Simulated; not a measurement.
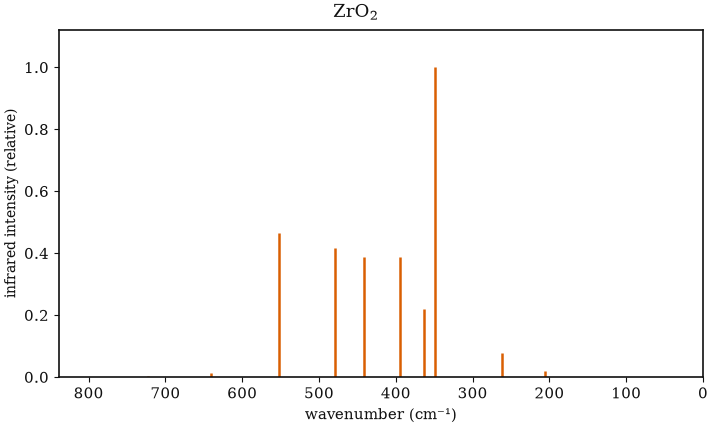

Infrared spectrum of the zone-centre phonons for ZrO₂, space group Pnma (No. 62). The spectrum is scaled to its strongest line. These are zero-field (TO) frequencies; inactive modes don't show.

The strongest infrared line is at 348.4 cm⁻¹, followed by 552.6 (46 % of it), 478.9 (42 % of it) and 394.8 (39 % of it).

Calculation: perturbation theory at the zone centre of a relaxed insulator, optical modes (intensities summed over a level), dielectric tensors and Born charges, a negative frequency is imaginary, spin-unpolarised plane waves. Level: PBEsol.

periodic directions 3; potentials PAW; wave cutoff 420 eV; k mesh 4×4×4.

The given structure:
```yaml
crystal:
  lattice:
    - [5.79518, 0.00000, 0.00000]
    - [0.00000, 5.35926, 0.00000]
    - [0.00000, 0.00000, 4.96498]
  atoms:
    - { symbol: Zr, position: [0.85665, 0.25000, 0.41744] }
    - { symbol: Zr, position: [0.64335, 0.75000, 0.91744] }
    - { symbol: Zr, position: [0.35665, 0.25000, 0.08256] }
    - { symbol: Zr, position: [0.14335, 0.75000, 0.58256] }
    - { symbol: O, position: [0.61695, 0.01295, 0.22336] }
    - { symbol: O, position: [0.88305, 0.98705, 0.72336] }
    - { symbol: O, position: [0.61695, 0.48705, 0.22336] }
    - { symbol: O, position: [0.88305, 0.51295, 0.72336] }
    - { symbol: O, position: [0.11695, 0.01295, 0.27664] }
    - { symbol: O, position: [0.38305, 0.98705, 0.77664] }
    - { symbol: O, position: [0.11695, 0.48705, 0.27664] }
    - { symbol: O, position: [0.38305, 0.51295, 0.77664] }
```

Limits of the calculation: empty bands loosely converged; reference bands not vouched for.

Time and hardware: the PBEsol phonon run behind this took 68 s of wall time on one NVIDIA H100 GPU, with 2 threads of AMD EPYC 7R13 (Zen 3). The host was shared, so the time is rough. The program was a development build.
